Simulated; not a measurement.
## Band-structure calculation of RbLuS2 (part 1 of 2)

RbLuS2 (R-3m, 4 atoms in the cell), computed with DFT, PBE with spin-orbit coupling, plane waves, PAW.

The structure derives from an entry of the Crystallography Open Database. The geometry comes from this level: r2SCAN.

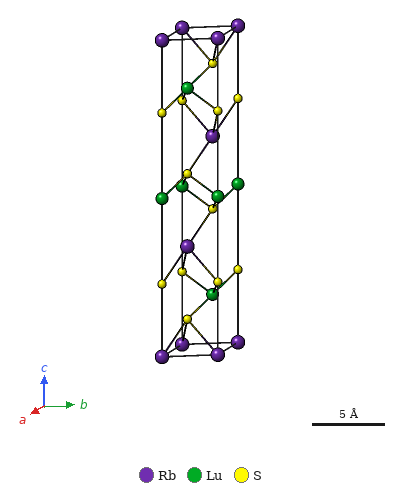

Fig. 1: The input geometry (ball-and-stick view of the cell 3 times as large as that of the calculation, set on its symmetry axes, seen slightly off an axis).

## Key numbers

```csv
quantity,value
outcome,converged
space group (tolerance 0.01 Å),R-3m (166)
electrons treated,46
free energy,−19828.8382 eV
Fermi energy,7.213 eV
gap on the k-point mesh,2.23 eV
net moment of the cell,0.00 μB
integrated absolute moment,0.00 μB
pressure,0.75 GPa
largest force (length of the vector),0.053 eV/Å
hardware,"2 threads of an Arm (aarch64) CPU, shared host"
wall time,1.9 min (CPU time 3.8 min)
peak memory,0.97 GiB
```

## Input
```yaml
crystal:
  lattice:
    - [1.9884277175, 1.1480192779, 7.6358250661]
    - [-1.9884277175, 1.1480192779, 7.6358250661]
    - [0.0, -2.2960385559, 7.6358250661]
  atoms:
    - { symbol: Rb, position: [0.0, 0.0, 0.0] }
    - { symbol: Lu, position: [0.5, 0.5, 0.5] }
    - { symbol: S, position: [0.2297282386, 0.2297282386, 0.2297282386] }
    - { symbol: S, position: [0.7702717614, 0.7702717614, 0.7702717614] }
kpoints:
  mp_grid: { grid: [8, 8, 8] }
  band_path:
    path:
      - [0.0, 0.0, 0.0]
      - [0.5, 0.5, 0.5]
      - [0.818263961, 0.181736039, 0.5]
      - [0.5, -0.181736039, 0.181736039]
      - [0.5, 0.0, 0.0]
      - [0.3408680195, -0.3408680195, 0.0]
      - [0.6591319805, 0.0, 0.3408680195]
      - [0.5, 0.0, 0.5]
      - [0.25, -0.375, -0.375]
    npoints: 1
hamiltonian:
  xc: pbe
scf:
  occupations: { method: fixed }
  n_extra_bands: 10
magnetization:
  noncollinear: true
  spin_orbit: true
output:
  forces: true
  stress: true
  eigenvalues: true
  write_density: true
  write_potential: true
  elf: true
  volumetric_format: npy
```

Command:
```bash
dft run input.yaml --threads 2 --pin off --max-ram 2211MiB --backend cpu --events-out ev --progress --plain --runs-dir out
```

## The program's output
```
basis.fft_grid_basis auto: the FFT boxes are laid along the combinations [[1, -1, 0], [0, 1, 0], [0, -1, 1]] of the cell's own vectors, 3.977, 7.974 and 3.977 Å long. The dense box has 27×54×27 points. Along the cell's own vectors, as sized, it would have 54×54×54, 4.00 times as many. Of the 12 symmetry operations that the crystal satisfies within crystal.symmetry.tolerance (time reversal apart; of a slab, those that keep its plane) the dense box along the cell's own vectors carries 12, and the one as laid loses 8 of those. basis.fft_grid_basis: typed keeps the cell's own vectors: state it where this run's energies or levels are differenced outside the engine with another run's, or held beside a run that keeps those vectors. Those combinations have planes normal to reciprocal vector 3, as the cell's own vectors have. Each planar average written beside output.write_density, output.write_potential has a row for each plane of the box: 27. The volumetric files lie along those combinations, not along the cell's own vectors: a cube or XSF file states them, and fields.json those of NumPy files.
scf.n_extra_bands = 10 over 46 filled bands (N_el = 46.0): the run solves 56 bands
Engine: dft, aarch64-unknown-linux-gnu
Pseudopotentials: kind: paw_fr
Pseudopotential: Rb, paw_fr, valence charge 9, recommended cutoff 420 eV (normal), Rb.paw#standard-fr
Pseudopotential: Lu, paw_fr, valence charge 25, recommended cutoff 420 eV (normal), Lu.paw#standard-fr
Pseudopotential: S, paw_fr, valence charge 6, recommended cutoff 420 eV (normal), S.paw#standard-fr
Functional definition: PBE
  parameter kappa = 0.804
  parameter beta = 0.06672455060314922
  exchange = pbe_x(kappa = kappa, mu = beta*pi^2/3)
  correlation = pbe_c(beta = beta)
non-collinear run that drives no moment, with spin-orbit: no starting moment large enough to seed its density (crystal.atoms[].spin), no starting occupations that ask for one, no magnetisation constraint and no magnetic field, so the semilocal B_xc is pinned to zero
Crystal: 4 atoms, lattice volume = 104.584 Å³
Basis set: ecut = 420 eV, 2035 PW (Γ), FFT grids on a1−a2, a2, −a2+a3, exchange–correlation on 54×108×54 points (8 copies of the dense FFT grid, shifted against one another)
Bands: 56, of which v1, the nominal top of the filled ones, is band 46 counted from 1 (45 counted from 0)
Symmetry: 12 space group operations + 12 with time reversal
Magnetic group: BNS 166.98 (UNI 1328), of the structure as read, at distance tolerance 4.7e-5 Å
k-points: 65 of 512
Projection manifold: j_resolved (fully-relativistic pseudo-atomic orbitals)
Non-local potential: Rb, projectors of the file, l = 0: 3, l = 1: 4, l = 2: 4
Non-local potential: Lu, projectors of the file, l = 0: 3, l = 1: 4, l = 2: 4, l = 3: 6
Non-local potential: S, projectors of the file, l = 0: 2, l = 1: 4, l = 2: 4
PAW form: soft (Blöchl's): semilocal exchange-correlation on the pseudo side does not see the compensation charge
PAW one-centre angular grid: Rb, 110 points (default); XC on 64 Gauss nodes
PAW one-centre angular grid: Lu, 590 points (default); XC on 64 Gauss nodes
PAW one-centre angular grid: S, 110 points (default); XC on 64 Gauss nodes
Initial density: superposition of atomic densities (chi_scale 0.1, normalization cell, long waves kept (reshape's long-wave potential 0.10 eV rms))
Initial wavefunctions: pseudopotential atomic-orbital guess
Functional: x = pbe(κ = 0.804, μ = 0.2195149727645171), c = pbe(β = 0.06672455060314922)
SCF iter   1: F=—  HF=-19829.091000 eV  |F-HF|=—  |Δ(HF+E_count)|=         —  Δρ=3.18e-2  dr2=1.00e0  dr2_m=0.00e0 (ungated)  ethr=3.10e-3  |M|=0.00e0 ∫|m|=0.00e0 μB  |m|>n=0.0e0 m-floor=0.0e0 τ_xc=0.0e0  β_m=0.30  ⟨swp⟩=7.0  Hψ=7574  notcnv=0  defer=344
preconditioner: auto → Resta (q_TF=auto, 2.379 Å⁻¹)  ε∞=5.6  [insulator: Δε(μ)=2.003 eV  Ē_g=10.174 eV  n_scr=28 (ndim 8)  ℏωp=21.8 eV  f_vac=0.000  ε∞_Penn≈5.6]
spin=Noncollinear: Resta preconditioning applied to the charge; magnetization (m_x, m_y, m_z) channels mix plain (no charge-response kernel on spin).
SCF iter   2: F=—  HF=-19828.919319 eV  |F-HF|=—  |Δ(HF+E_count)|=   1.72e-1  Δρ=2.18e-2  dr2=5.08e-1  dr2_m=0.00e0 (ungated)  ethr=2.18e-3  |M|=0.00e0 ∫|m|=0.00e0 μB  |m|>n=0.0e0 m-floor=0.0e0 τ_xc=0.0e0  β_m=0.53  ⟨swp⟩=3.0  Hψ=3260  notcnv=0  defer=370
SCF iter   3: F=—  HF=-19828.842492 eV  |F-HF|=—  |Δ(HF+E_count)|=   7.68e-2  Δρ=8.85e-3  dr2=8.87e-2  dr2_m=0.00e0 (ungated)  ethr=1.10e-3  |M|=0.00e0 ∫|m|=0.00e0 μB  |m|>n=0.0e0 m-floor=0.0e0 τ_xc=0.0e0  β_m=0.47  ⟨swp⟩=3.6  Hψ=3499  notcnv=0  defer=380
SCF iter   4: F=—  HF=-19828.826724 eV  |F-HF|=—  |Δ(HF+E_count)|=   1.58e-2  Δρ=4.75e-3  dr2=1.91e-2  dr2_m=0.00e0 (ungated)  ethr=1.93e-4  |M|=0.00e0 ∫|m|=0.00e0 μB  |m|>n=0.0e0 m-floor=0.0e0 τ_xc=0.0e0  β_m=0.74  ⟨swp⟩=4.3  Hψ=4315  notcnv=0  defer=390
SCF iter   5: F=—  HF=-19828.842799 eV  |F-HF|=—  |Δ(HF+E_count)|=   1.61e-2  Δρ=5.60e-3  dr2=2.48e-2  dr2_m=0.00e0 (ungated)  ethr=4.16e-5  |M|=0.00e0 ∫|m|=0.00e0 μB  |m|>n=0.0e0 m-floor=0.0e0 τ_xc=0.0e0  β_m=0.63  ⟨swp⟩=4.8  Hψ=4154  notcnv=0  defer=388
SCF iter   6: F=—  HF=-19828.838090 eV  |F-HF|=—  |Δ(HF+E_count)|=   4.71e-3  Δρ=1.63e-3  dr2=2.19e-3  dr2_m=0.00e0 (ungated)  ethr=4.16e-5  |M|=0.00e0 ∫|m|=0.00e0 μB  |m|>n=0.0e0 m-floor=0.0e0 τ_xc=0.0e0  β_m=0.82  ⟨swp⟩=3.9  Hψ=3393  notcnv=0  defer=390
SCF iter   7: F=—  HF=-19828.838116 eV  |F-HF|=—  |Δ(HF+E_count)|=   2.61e-5  Δρ=3.50e-4  dr2=1.05e-4  dr2_m=0.00e0 (ungated)  ethr=4.76e-6  |M|=0.00e0 ∫|m|=0.00e0 μB  |m|>n=0.0e0 m-floor=0.0e0 τ_xc=0.0e0  β_m=0.91  ⟨swp⟩=2.8  Hψ=3375  notcnv=0  defer=390
SCF iter   8: F=—  HF=-19828.838124 eV  |F-HF|=—  |Δ(HF+E_count)|=   7.03e-6  Δρ=4.41e-5  dr2=1.75e-6  dr2_m=0.00e0 (ungated)  ethr=2.28e-7  |M|=0.00e0 ∫|m|=0.00e0 μB  |m|>n=0.0e0 m-floor=0.0e0 τ_xc=0.0e0  β_m=0.95  ⟨swp⟩=2.1  Hψ=3277  notcnv=0  defer=390
SCF iter   9: F=—  HF=-19828.838228 eV  |F-HF|=—  |Δ(HF+E_count)|=   1.04e-4  Δρ=1.09e-5  dr2=1.97e-7  dr2_m=0.00e0 (ungated)  ethr=3.81e-9  |M|=0.00e0 ∫|m|=0.00e0 μB  |m|>n=0.0e0 m-floor=0.0e0 τ_xc=0.0e0  β_m=0.98  ⟨swp⟩=2.3  Hψ=3439  notcnv=0  defer=368
SCF iter  10: F=-19828.838228 eV  HF=-19828.838228 eV  |F-HF|=1.96e-9  |Δ(HF+E_count)|=   2.47e-7  Δρ=4.06e-6  dr2=2.00e-8  dr2_m=0.00e0 (ungated)  ethr=2.17e-10  |M|=0.00e0 ∫|m|=0.00e0 μB  |m|>n=0.0e0 m-floor=0.0e0 τ_xc=0.0e0  ⟨swp⟩=24.0  Hψ=23112  notcnv=0
SCF 1 converged in 10 iterations: F = -19828.838228 eV  dr2 = 2.00e-8
  greatest PAW one-centre occupation: 0.998 electrons in one spin orbital (limit 2), on the Lu atom at site 1 (counted from 0), in its partial waves of l = 0
```

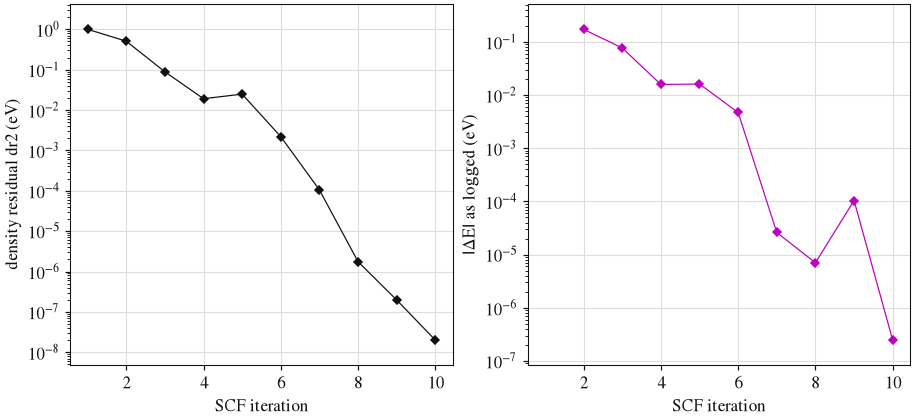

Fig. 2: Convergence of the self-consistent field: density residual dr2 and size of the energy change against the SCF iteration. The residual falls almost steadily, with no more than small rises.

```
NSCF: frozen V_eff on 9 k-points
SCF converged after 10 iterations
Magnetization: |M| = 0.0000 μB,  M = (+0.0000, +0.0000, +0.0000) μB
Absolute magnetization: 0.0000 μB (∫|m|)
  site 0: m = (+0.0000, +0.0000, +0.0000) μB, |m| = 0.0000 μB  (R = 1.36 Å)
  site 1: m = (+0.0000, +0.0000, +0.0000) μB, |m| = 0.0000 μB  (R = 1.12 Å)
  site 2: m = (+0.0000, +0.0000, +0.0000) μB, |m| = 0.0000 μB  (R = 1.12 Å)
  site 3: m = (+0.0000, +0.0000, +0.0000) μB, |m| = 0.0000 μB  (R = 1.12 Å)
Free energy (F): -19828.838228 eV
Harris-Foulkes:  -19828.838228 eV  (|F-HF|=1.96e-9)
Internal energy: -19828.838228 eV  (E = F + TS)
E sigma→0 (E₀):  -19828.838228 eV
Fermi energy:    7.213490 eV
--- Per-component energies (eV) ---
  E_band       = -164.450830
  E_kinetic    = 827.686277
  E_local      = -9844.794221  (includes V_loc(G=0)·N_el)
  E_nonlocal   = 804.868570
  E_hartree    = 4157.387200
  E_xc         = -545.813628
  E_vxc        = -573.860195  (∫ρ·V_xc dr)
  E_paw        = -11209.891733  (= ΣΔE_a)
  E_vpaw       = 306.867999  (= ΣTr[D̂ρ^β])
  E_aug_tail   = 0.000028  (compensation charges beyond the density's cutoff)
  E_ewald      = -4018.280722
  E_smearing   = -0.000000  (= −TS)
  E_closure    = -0.000000  (closes the sum)
  Σ components = -19828.838228   (vs F -19828.838228, Δ=0.00e0)
--- Forces (eV/Å), atoms counted from 1 ---
  atom   1  Rb     0.00000000    -0.00000000     0.00000000
  atom   2  Lu     0.00000000     0.00000000    -0.00000000
  atom   3  S      0.00000000    -0.00000000     0.05308498
  atom   4  S     -0.00000000     0.00000000    -0.05308498
  max |Σ_I F_I| component: 1.77e-28 eV/Å
--- Stress (GPa, compression-positive) ---
        0.788668       0.000000      -0.000000
        0.000000       0.788668       0.000000
       -0.000000       0.000000       0.676210
  P = ⅓ Tr σ = 0.7512 GPa (7.512 kbar)
--- Band table (eV; the first three rows and the last of 65) ---
  k-point 0: bands = ["-47.7221", "-47.7221", "-23.4185", "-23.4185", "-18.9214", "-18.9214", "-16.6148", "-16.6148", "-16.5249", "-16.5249", "-4.5612", "-4.5612", "-4.2042", "-4.2042", "-3.2330", "-3.2330", "-2.5265", "-2.5265", "-2.2636", "-2.2636", "2.6829", "2.6829", "2.6986", "2.6986", "2.7106", "2.7106", "3.9267", "3.9267", "4.1488", "4.1488", "4.2040", "4.2040", "4.2134", "4.2134", "4.2295", "4.2295", "5.4404", "5.4404", "5.4525", "5.4525", "6.8780", "6.8780", "7.1229", "7.1229", "7.2135", "7.2135", "10.3211", "10.3211", "10.8040", "10.8040", "10.8993", "10.8993", "10.9899", "10.9899", "12.7113", "12.7113"]
  k-point 1: bands = ["-47.7217", "-47.7217", "-23.4215", "-23.4215", "-18.9125", "-18.9125", "-16.6166", "-16.6166", "-16.5394", "-16.5394", "-4.4765", "-4.4765", "-4.1558", "-4.1558", "-3.2790", "-3.2790", "-2.5837", "-2.5837", "-2.3191", "-2.3191", "2.6836", "2.6836", "2.6971", "2.6971", "2.7100", "2.7100", "4.0650", "4.0650", "4.1540", "4.1540", "4.2088", "4.2088", "4.2230", "4.2230", "4.2471", "4.2471", "5.2678", "5.2678", "5.5027", "5.5027", "6.4657", "6.4657", "6.8839", "6.8839", "6.9832", "6.9832", "10.6262", "10.6262", "10.7442", "10.7442", "11.2327", "11.2327", "11.5057", "11.5057", "12.3882", "12.3882"]
  k-point 2: bands = ["-47.7207", "-47.7207", "-23.4286", "-23.4286", "-18.8908", "-18.8908", "-16.6265", "-16.6265", "-16.5683", "-16.5683", "-4.2742", "-4.2742", "-4.0586", "-4.0586", "-3.3669", "-3.3669", "-2.7018", "-2.7018", "-2.4383", "-2.4383", "2.6869", "2.6869", "2.6949", "2.6949", "2.7100", "2.7100", "4.1137", "4.1137", "4.1655", "4.1655", "4.2122", "4.2122", "4.2202", "4.2202", "4.4762", "4.4762", "4.9476", "4.9476", "5.5085", "5.5085", "5.6236", "5.6236", "6.5750", "6.5750", "6.7535", "6.7535", "10.2857", "10.2857", "11.4200", "11.4200", "11.9101", "11.9101", "12.1078", "12.1078", "12.7655", "12.7655"]
```
